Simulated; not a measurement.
Here is a crystal structure:

```
CELL_PARAMETERS angstrom
3.13024 0.00000 0.00000
-1.56512 2.71086 0.00000
0.00000 0.00000 5.01790
ATOMIC_POSITIONS crystal
Al 0.33333 0.66667 0.99669
Al 0.66667 0.33333 0.49669
N 0.33333 0.66667 0.37831
N 0.66667 0.33333 0.87831
```

Say what kind of structure these coordinates give.

Answer. It has the composition AlN. It belongs to space group P6_3mc (No. 186) and has a primitive hexagonal lattice. The prototype is wurtzite. The cell has 4 atoms, namely 2 Al, 2 N. The polyhedra are AlN4 tetrahedra; they share corners. About every Al there are four N in a tetrahedral arrangement at 1.90 to 1.91 Å. Around each N lie four Al in a tetrahedral arrangement at 1.90 to 1.91 Å. The bonds build a three-dimensional framework.

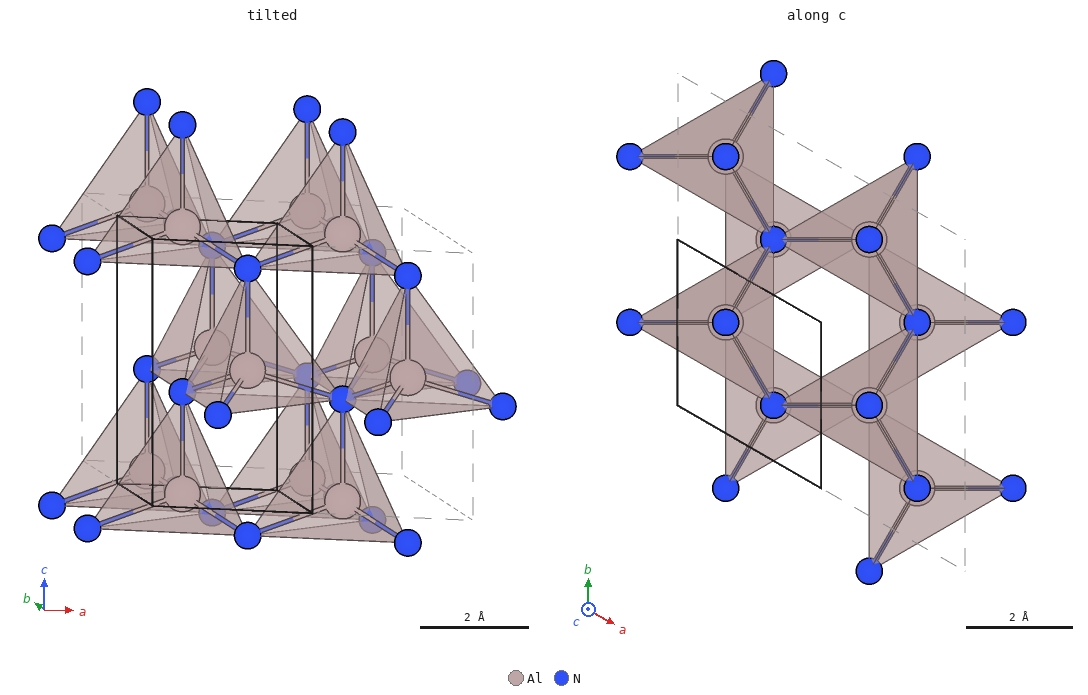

Crystal structure, polyhedral style, seen slightly off an axis and along the c axis. One conventional unit cell is drawn solid; the view covers 2×2×1 cells. Some neighbours outside the box are added.

The initial geometry was a structure as deposited in the Crystallography Open Database, with elements exchanged, so it need not be a known form of the compound. The picture shows the end point of a geometry optimisation with DFT PBE, scalar-relativistic, plane waves, PAW.

The PBE cell relaxation behind this (8 atoms in its input) took 22 s of wall time on one thread of Intel Xeon 6975P-C (Granite Rapids), with a peak memory of 0.53 GiB. Command: `dft run input.yaml --threads 1 --pin off --max-ram 2560MiB --backend cpu --events-out ev --progress --plain --runs-dir out`. The host was shared, so the time is rough. The program was a development build.
